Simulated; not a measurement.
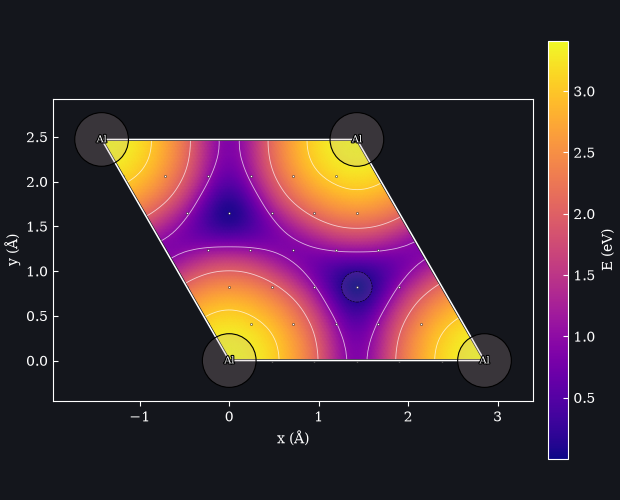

C on an Al(001) slab cut from the P6_3/mmc phase, its upper half relaxed before the scan (36 atoms of substrate and one adsorbate in a 2 × 2 cell). C is moved over the surface cell; relaxed at each place: the height of the adsorbate's atoms; substrate rigid; the origin of the map has the adsorbate above Al33. Places are given modulo a cell vector. The map is drawn in real space over the plane of the surface. The grid has 6 × 6 points; 10 points were computed and 26 follow by symmetry. Places are given in fractions of the 1 × 1 surface cell. All energies are given in eV relative to the lowest grid point. Theory: DFT PBE, scalar-relativistic, plane waves, PAW. Settings: cutoff 420 eV, k-mesh 6×6×1, gaussian smearing 0.1 eV, no spin polarisation.

In the figure: a smooth colour map with a few white contour lines, dots at the grid points, labelled circles for the atoms of the top layer and small ones for the second layer, the outline of one cell of the plane. Between grid points the surface is interpolated.

The lowest grid point is at a threefold hollow over a second-layer Al atom, (4/6, 2/6) of the cell vectors. There is a further well near a threefold hollow over a third-layer Al atom, (2/6, 4/6) of the cell vectors (0.09 eV above the lowest at that grid point). The highest grid point, the top site over a surface Al atom, (0/6, 0/6) of the cell vectors, lies 3.41 eV above the lowest. On the interpolated surface the easiest way out of the lowest well to the well at a threefold hollow over a third-layer Al atom, (2/6, 4/6) of the cell vectors passes a barrier of about 0.89 eV. At the lowest point the adsorbate has 3 Al at 1.91 Å as nearest neighbours, at the highest 1 Al at 1.90 Å. Its relaxed height above the top atom is 0.97 Å at the lowest and 1.90 Å at the highest point.

C is replaced by Cl; all else is set up alike.

Question: What will the new map look like?

Answer: The minimum (interpolated where it lies between grid points) moves from a threefold hollow over a second-layer Al atom, (4/6, 2/6) of the cell vectors to the top site over a surface Al atom, (0/6, 0/6) of the cell vectors. The highest place moves from the top site over a surface Al atom, (0/6, 0/6) of the cell vectors to a threefold hollow over a second-layer Al atom, (4/6, 2/6) of the cell vectors. The span from the lowest to the highest grid point shrinks from 3.41 to 0.17 eV. The easiest pass out of the lowest well goes from about 0.89 to about 0.091 eV on the interpolated surfaces. In the new map: at the lowest point the adsorbate has 1 Al at 2.24 Å as nearest neighbours, at the highest 3 Al at 2.66 Å. Its relaxed height above the top atom is 2.24 Å at the lowest and 2.09 Å at the highest point.

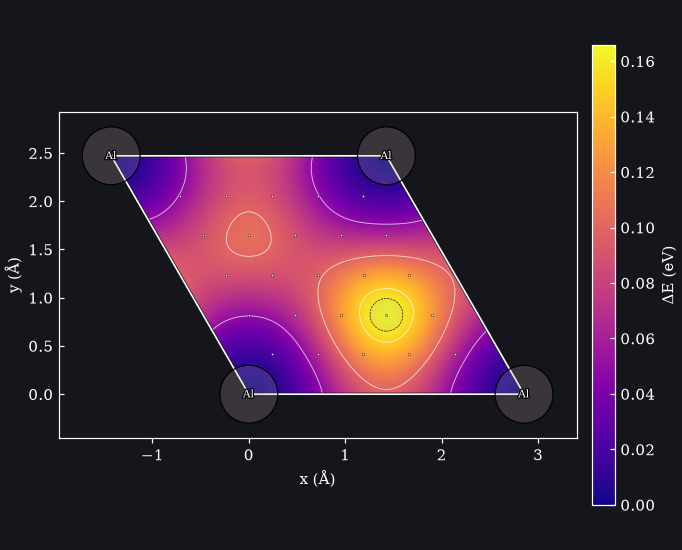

The map after the change, on a colour scale of its own. Drawn: a smooth colour map with a few white contour lines, dots at the grid points, labelled circles for the atoms of the top layer and small ones for the second layer, the outline of one cell of the plane. Between grid points the surface is interpolated.

PAW datasets: the set soft_1.

Of two timed runs behind this (inputs of 37 atoms), the shorter took 6.9 min of wall time and the longer 25 min, on 4 threads of AMD EPYC 9R45 (Zen 5) or Arm Neoverse V1. Launch command: `dft run input.yaml --threads 4 --pin off --max-ram 12288MiB --backend cpu --events-out ev --progress --plain --runs-dir out`. The hosts were shared, so the times are rough. The program was a development build.
